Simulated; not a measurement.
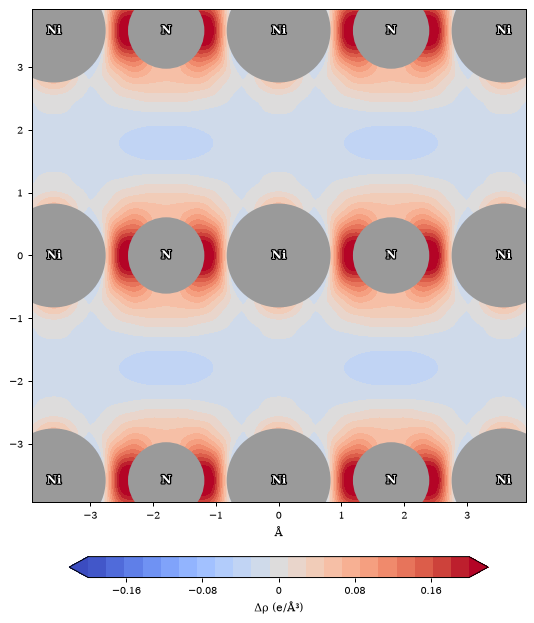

CaNiN. Deformation density (self-consistent density less superposed neutral spherical atoms): a map on the (001) plane of the conventional cell, with grey discs over the atomic cores. Cores are masked to 1.0 Å (Ca), 0.8 Å (Ni) and 0.6 Å (N).

Space group P4_2/mmc; spin-polarised. Net moment 0.5 μB in the 6-atom cell of the calculation; other magnetic orders weren't tried.

Method: DFT PBE, scalar-relativistic, plane waves, PAW.

In a PAW calculation such maps are meaningful between the atoms, not at the nuclei.

Input file:

```
crystal:
  lattice:
    - [3.5809, 0.0, 0.0]
    - [0.0, 3.5809, 0.0]
    - [0.0, 0.0, 7.0096]
  atoms:
    - { symbol: Ca, position: [0.0, 0.0, 0.25] }
    - { symbol: Ca, position: [0.0, 0.0, 0.75] }
    - { symbol: Ni, position: [0.5, 0.5, 0.0], spin: 2.0 }
    - { symbol: Ni, position: [0.5, 0.5, 0.5], spin: 2.0 }
    - { symbol: "N", position: [0.0, 0.5, 0.0] }
    - { symbol: "N", position: [0.5, 0.0, 0.5] }
magnetization:
  spin_polarized: true
basis:
  ecutwfc: 420
  fft_grid_basis: typed
kpoints:
  mp_grid: { grid: [8, 8, 4] }
hamiltonian:
  xc: pbe
  pseudopotentials: { kind: paw }
scf:
  occupations: { method: gaussian, width: 0.05 }
output:
  forces: true
  stress: true
  eigenvalues: true
  bader: true
  write_density: true
  volumetric_format: npy
  populations: true
  elf: true
```

Run with:

```sh
dft run input.yaml --threads 2 --pin off --max-ram 4096MiB --backend cpu --events-out ev --progress --plain --runs-dir out
```

The picture shows the conventional cell (a = 3.58 Å, b = 3.58 Å, c = 7.01 Å, α = 90.00°, β = 90.00°, γ = 90.00°).

> Describe the bonding charge.

N–Ni (1.79 Å): Δρ is +0.09 e/Å³ at the midpoint (close to a masked core, so read it with care).
Ca–N (2.51 Å): Δρ is +0.012 e/Å³ at the midpoint (close to a masked core, so read it with care) (this contact isn't in the plane drawn).
Ca–Ni (3.08 Å): Δρ is −0.010 e/Å³ at the midpoint (this contact isn't in the plane drawn).
Ca–Ca (3.50 Å): Δρ is −0.04 e/Å³ at the midpoint (this contact isn't in the plane drawn).
Over the whole cell, outside the masked cores, the largest gain, 0.22 e/Å³, lies 0.7 Å from a nitrogen nucleus and 1.1 Å from a nickel one, and the largest loss, 0.04 e/Å³, lies 1.5 Å from a calcium nucleus and 2.1 Å from a nitrogen one.
In all about 0.23 e an atom is rearranged against the free atoms.
Bader charges: Ca +1.39, Ni +0.07 and N −1.46 e.

> Metal or insulator at this level?

It is metallic at this level of theory.

Cost: the run behind this (6 atoms in its input) took 65 s on 2 threads of Arm Neoverse N1, with a peak memory of 0.54 GiB. The host was shared with other jobs. The program was a development build.
